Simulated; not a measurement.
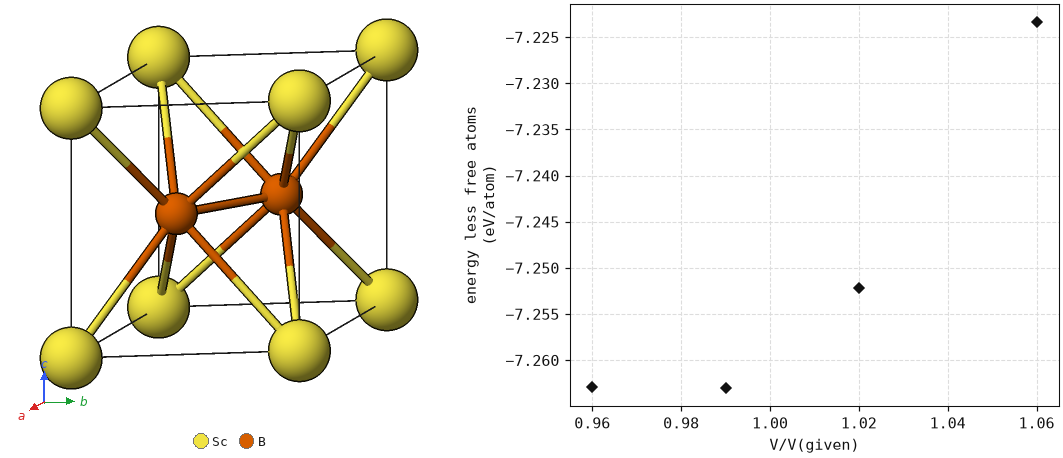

The picture above shows the energy less free atoms against V/V(given) for ScB₂, space group P6/mmm (No. 191). The conventional cell is drawn beside the plot.

Structure:
```yaml
crystal:
  lattice:
    - [3.15000, 0.00000, 0.00000]
    - [-1.57500, 2.72800, 0.00000]
    - [0.00000, 0.00000, 3.52000]
  atoms:
    - { symbol: Sc, position: [0.00000, 0.00000, 0.00000] }
    - { symbol: B, position: [0.33333, 0.66667, 0.50000] }
    - { symbol: B, position: [0.66667, 0.33333, 0.50000] }
```

How it was computed, with an electronic-structure code: periodic Kohn-Sham DFT of a crystal at fixed atoms, scaled to the stated factor times the given cell; pressure positive in compression, energy less spherical unpolarised free atoms. Level: PBEsol.

- method: all-electron LAPW
- relativity: scalar
- k mesh: 12×12×9
- occupations: Fermi–Dirac
- smearing width: 0.03 eV
- basis error target: 1 (meV/atom)
- nucleus: Gaussian

V(given) is 10.08 Å³/atom.

From this curve and the settings, what does the calculation give for the pressure at the same points?

The pressure falls from 3.2 GPa at V/V(given) 0.96 to −14.4 GPa at 1.06, and changes sign near 0.98.

```
V/V(given)  pressure (GPa)
      0.96             3.2
      0.99            -3.0
      1.02            -8.3
      1.06           -14.4
```

Caveats: the atomic fractions, and in a volume scan the shape, are frozen while scaling, which makes layered, chain and framework solids too stiff.

Timing: 4 timed runs behind this (inputs of 3 atoms) took 15 to 18 s of wall time each, on one thread of Arm Neoverse V1. Launch command: `dft run input.yaml --threads 1 --pin off --max-ram 4096MiB --backend cpu --events-out ev --progress --plain --runs-dir out`. The hosts were shared with other jobs. The program was a development build.
